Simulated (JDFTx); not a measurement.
# CdTe: single-point calculation at one volume of an equation of state

- system: CdTe (2 atoms in the cell)
- method: Kohn-Sham DFT of a periodic cell, PBEsol, PseudoDojo-SR-PBEsol-0.4.1-standard, no spin polarisation (JDFTx 1.7.0 (patched build))

The structure derives from an entry of the Crystallography Open Database. It belongs to a series of runs on one base structure; here: volume scaled by 1.0.

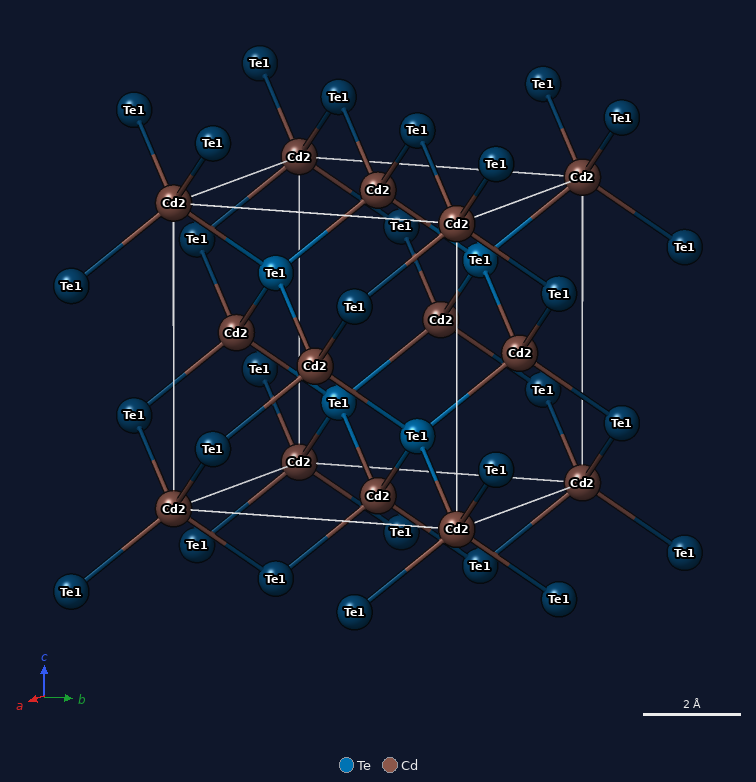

The structure (ball-and-stick view of the cell 4 times as large as that of the calculation, set on its symmetry axes, seen slightly off an axis; neighbours outside the cell are drawn fainter; atoms are numbered from 1 in the order of the input). An atom can appear more than once, as a periodic image.

### Results in brief

| quantity | value |
| --- | --- |
| outcome | converged |
| space group (tolerance 0.01 Å) | F-43m (216) |
| electrons treated | 36 |
| free energy | −7111.1999 eV |
| gap on the k-point mesh | 0.76 eV |
| pressure | 1.72 GPa |
| largest force (length of the vector) | under 0.001 eV/Å |
| hardware | 1 thread of Arm Neoverse V2, 24 GiB of memory available, shared host |
| wall time | 2.8 min |
| peak memory | 0.28 GiB |

### The input
```
include CdTe.lattice
coords-type Lattice
include CdTe.ionpos

ion-species pseudo/Te.upf
ion-species pseudo/Cd.upf
elec-cutoff 51 408
elec-ex-corr gga-PBEsol
kpoint-folding 7 7 7
elec-smearing Fermi 0.0018374661
elec-n-bands 25
electronic-SCF nIterations 100 energyDiffThreshold 1e-09
electronic-minimize nIterations 30 energyDiffThreshold 1e-7
forces-output-coords Cartesian

dump-name run.$VAR
dump End Ecomponents EigStats BandEigs Kpoints Forces Stress ElecDensity Dtot KEdensity
```

### File CdTe.lattice
```
lattice \
    0.0000000000     6.0565722294     6.0565722294 \
    6.0565722294     0.0000000000     6.0565722294 \
    6.0565722294     6.0565722294     0.0000000000
```

### File CdTe.ionpos
```
ion Te     0.7500000000     0.7500000000     0.7500000000 1
ion Cd     0.0000000000     0.0000000000     0.0000000000 1
```

Command:
```bash
jdftx -c 1 -i CdTe.in -o CdTe.out
```

### What the program printed
```
*************** JDFTx 1.7.0 (patched build) ***************

Input parsed successfully to the following command list (including defaults):
[... the input with its defaults ...]

---------- Setting up symmetries ----------

Found 48 point-group symmetries of the bravais lattice
Found 24 space-group symmetries with basis
Applied RMS atom displacement 0 bohrs to make symmetries exact.

---------- Initializing the Grid ----------
R =
[            0      6.05657      6.05657  ]
[      6.05657            0      6.05657  ]
[      6.05657      6.05657            0  ]
unit cell volume = 444.335
G =
[  -0.518708   0.518708   0.518708  ]
[   0.518708  -0.518708   0.518708  ]
[   0.518708   0.518708  -0.518708  ]
Minimum fftbox size, Smin = [  80  80  80  ]
Chosen fftbox size, S = [  80  80  80  ]

---------- Initializing tighter grid for wavefunction operations ----------
R =
[            0      6.05657      6.05657  ]
[      6.05657            0      6.05657  ]
[      6.05657      6.05657            0  ]
unit cell volume = 444.335
G =
[  -0.518708   0.518708   0.518708  ]
[   0.518708  -0.518708   0.518708  ]
[   0.518708   0.518708  -0.518708  ]
Minimum fftbox size, Smin = [  56  56  56  ]
Chosen fftbox size, S = [  56  56  56  ]

---------- Exchange Correlation functional ----------
Initalized PBEsol GGA exchange.
Initalized PBEsol GGA correlation.

---------- Setting up pseudopotentials ----------
Width of ionic core gaussian charges (only for fluid interactions / plotting) set to 0

Reading pseudopotential file 'pseudo/Te.upf':
  'Te' pseudopotential, 'PBESOL' functional
  Generated using ONCVPSP code by D. R. Hamann
  16 valence electrons, 3 orbitals, 6 projectors, 1001 radial grid points, with lMax = 2
    4D    l: 2   occupation: 10.0   eigenvalue: -1.528329
    5S    l: 0   occupation:  2.0   eigenvalue: -0.556831
    5P    l: 1   occupation:  4.0   eigenvalue: -0.219319
  Core radius for overlap checks: 2.04 bohrs.

Reading pseudopotential file 'pseudo/Cd.upf':
  'Cd' pseudopotential, 'PBESOL' functional
  Generated using ONCVPSP code by D. R. Hamann
  20 valence electrons, 4 orbitals, 6 projectors, 1001 radial grid points, with lMax = 2
    4S    l: 0   occupation:  2.0   eigenvalue: -3.888393
    4P    l: 1   occupation:  6.0   eigenvalue: -2.458287
    4D    l: 2   occupation: 10.0   eigenvalue: -0.431057
    5S    l: 0   occupation:  2.0   eigenvalue: -0.209481
  Core radius for overlap checks: 1.32 bohrs.

Initialized 2 species with 2 total atoms.

Folded 1 k-points by 7x7x7 to 343 k-points.

---------- Setting up k-points, bands, fillings ----------
Adding inversion symmetry to k-mesh for non-inversion-symmetric unit cell.
Reduced to 20 k-points under symmetry.
Computing the number of bands and number of electrons
Calculating initial fillings.
nElectrons:  36.000000   nBands: 25   nStates: 20

----- Setting up reduced wavefunction bases (one per k-point) -----
average nbasis = 7728.563 , ideal nbasis = 7729.652

---------- Setting up ewald sum ----------
Optimum gaussian width for ewald sums = 2.750790 bohr.
Real space sum over 1331 unit cells with max indices [  5  5  5  ]
Reciprocal space sum over 2197 terms with max indices [  6  6  6  ]

---------- Allocating electronic variables ----------
Initializing wave functions:  linear combination of atomic orbitals
Note: number of bands (25) exceeds available atomic orbitals (19)
Te pseudo-atom occupations:   s ( 2 )  p ( 4 )  d ( 10 )
Cd pseudo-atom occupations:   s ( 2 2 )  p ( 6 )  d ( 10 )
	FillingsUpdate:  mu: +0.337465201  nElectrons: 36.000000
LCAOMinimize: Iter:   0  F: -261.2306258118801452  |grad|_K:  1.951e-03  alpha:  1.000e+00
	FillingsUpdate:  mu: +0.324930065  nElectrons: 36.000000
LCAOMinimize: Iter:   1  F: -261.2459425868334506  |grad|_K:  5.993e-05  alpha:  6.431e-01  linmin:  1.773e-02  cgtest: -1.397e-01
	FillingsUpdate:  mu: +0.324620052  nElectrons: 36.000000
LCAOMinimize: Iter:   2  F: -261.2459612377722920  |grad|_K:  1.053e-05  alpha:  8.435e-01  linmin:  5.321e-03  cgtest:  1.188e-01
	FillingsUpdate:  mu: +0.324678260  nElectrons: 36.000000
LCAOMinimize: Iter:   3  F: -261.2459616958548168  |grad|_K:  1.180e-06  alpha:  6.628e-01  linmin: -3.110e-05  cgtest:  2.231e-02
	FillingsUpdate:  mu: +0.324684213  nElectrons: 36.000000
LCAOMinimize: Iter:   4  F: -261.2459617032537835  |grad|_K:  7.086e-08  alpha:  8.495e-01  linmin: -2.086e-03  cgtest:  1.086e-02
LCAOMinimize: Converged (|Delta F|<1.000000e-06 for 2 iters).

-------- Electronic minimization -----------
Will mix electronic density at each iteration.
	FillingsUpdate:  mu: +0.324684213  nElectrons: 36.000000
	FillingsUpdate:  mu: +0.317729220  nElectrons: 36.000000
SCF: Cycle:  0   F: -261.314767483696301   dF: -6.881e-02   |Residual|: 9.105e-02   |deigs|: 1.178e-01
	FillingsUpdate:  mu: +0.311488314  nElectrons: 36.000000
SCF: Cycle:  1   F: -261.329538412142028   dF: -1.477e-02   |Residual|: 3.928e-02   |deigs|: 2.246e-02
	FillingsUpdate:  mu: +0.307917461  nElectrons: 36.000000
SCF: Cycle:  2   F: -261.331754675251261   dF: -2.216e-03   |Residual|: 7.002e-03   |deigs|: 1.163e-02
	FillingsUpdate:  mu: +0.308112432  nElectrons: 36.000000
SCF: Cycle:  3   F: -261.331769742985273   dF: -1.507e-05   |Residual|: 2.780e-03   |deigs|: 5.883e-04
	FillingsUpdate:  mu: +0.308436001  nElectrons: 36.000000
SCF: Cycle:  4   F: -261.331774730419625   dF: -4.987e-06   |Residual|: 7.190e-04   |deigs|: 6.985e-04
	FillingsUpdate:  mu: +0.308464014  nElectrons: 36.000000
SCF: Cycle:  5   F: -261.331775615998311   dF: -8.856e-07   |Residual|: 3.438e-04   |deigs|: 7.304e-05
	FillingsUpdate:  mu: +0.308522767  nElectrons: 36.000000
SCF: Cycle:  6   F: -261.331775998925309   dF: -3.829e-07   |Residual|: 1.130e-04   |deigs|: 8.982e-05
	FillingsUpdate:  mu: +0.308516030  nElectrons: 36.000000
SCF: Cycle:  7   F: -261.331776104041126   dF: -1.051e-07   |Residual|: 5.410e-05   |deigs|: 2.579e-05
	FillingsUpdate:  mu: +0.308518994  nElectrons: 36.000000
SCF: Cycle:  8   F: -261.331776136115764   dF: -3.207e-08   |Residual|: 1.273e-05   |deigs|: 2.218e-05
	FillingsUpdate:  mu: +0.308517337  nElectrons: 36.000000
SCF: Cycle:  9   F: -261.331776147179369   dF: -1.106e-08   |Residual|: 1.177e-05   |deigs|: 2.184e-05
	FillingsUpdate:  mu: +0.308516435  nElectrons: 36.000000
SCF: Cycle: 10   F: -261.331776151402153   dF: -4.223e-09   |Residual|: 3.128e-06   |deigs|: 2.081e-05
	FillingsUpdate:  mu: +0.308516433  nElectrons: 36.000000
SCF: Cycle: 11   F: -261.331776152840121   dF: -1.438e-09   |Residual|: 3.258e-06   |deigs|: 1.974e-05
	FillingsUpdate:  mu: +0.308516390  nElectrons: 36.000000
SCF: Cycle: 12   F: -261.331776153454086   dF: -6.140e-10   |Residual|: 1.334e-06   |deigs|: 3.434e-05
	FillingsUpdate:  mu: +0.308516350  nElectrons: 36.000000
SCF: Cycle: 13   F: -261.331776153717442   dF: -2.634e-10   |Residual|: 9.816e-07   |deigs|: 1.866e-05
SCF: Converged (|Delta E|<1.000000e-09 for 2 iters).

Setting wave functions to eigenvectors of Hamiltonian

# Stress tensor in Cartesian coordinates [Eh/a0^3]:
[ -5.85038e-05            0            0  ]
[            0 -5.85038e-05            0  ]
[            0            0 -5.85038e-05  ]

# Ionic positions in lattice coordinates:
ion Te   0.750000000000000   0.750000000000000   0.750000000000000 1
ion Cd   0.000000000000000   0.000000000000000   0.000000000000000 1

# Forces in Cartesian coordinates:
force Te   0.000000000000000  -0.000000000000000   0.000000000000000 1
force Cd   0.000000000000000   0.000000000000000  -0.000000000000000 1

# Energy components:
   Eewald =     -145.3342091895335102
       EH =       93.7452187668267669
     Eloc =     -272.5983604587485161
      Enl =      -25.5281432794084999
      Exc =      -48.4505836259723779
 Exc_core =       18.5830087154312800
       KE =      118.2512930988830107
-------------------------------------
     Etot =     -261.3317759725218252
       TS =        0.0000001811956203
-------------------------------------
        F =     -261.3317761537174420

IonicMinimize: Iter:   0  F: -261.331776153717442  |grad|_K:        nan
IonicMinimize: None of the convergence criteria satisfied after 0 iterations.

#--- Lowdin population analysis ---
# oxidation-state Te -0.919
# oxidation-state Cd +1.141

Dumping 'run.eigStats' ...
	eMin: -3.459074 at state 0 ( [ +0.000000 +0.000000 +0.000000 ] spin 0 )
	HOMO: +0.293487 at state 0 ( [ +0.000000 +0.000000 +0.000000 ] spin 0 )
	mu  : +0.308516
	LUMO: +0.321283 at state 0 ( [ +0.000000 +0.000000 +0.000000 ] spin 0 )
	eMax: +0.751501 at state 14 ( [ +0.000000 +0.428571 +0.428571 ] spin 0 )
	HOMO-LUMO gap: +0.027796
	Optical gap  : +0.027796 at state 0 ( [ +0.000000 +0.000000 +0.000000 ] spin 0 )
Done!
```
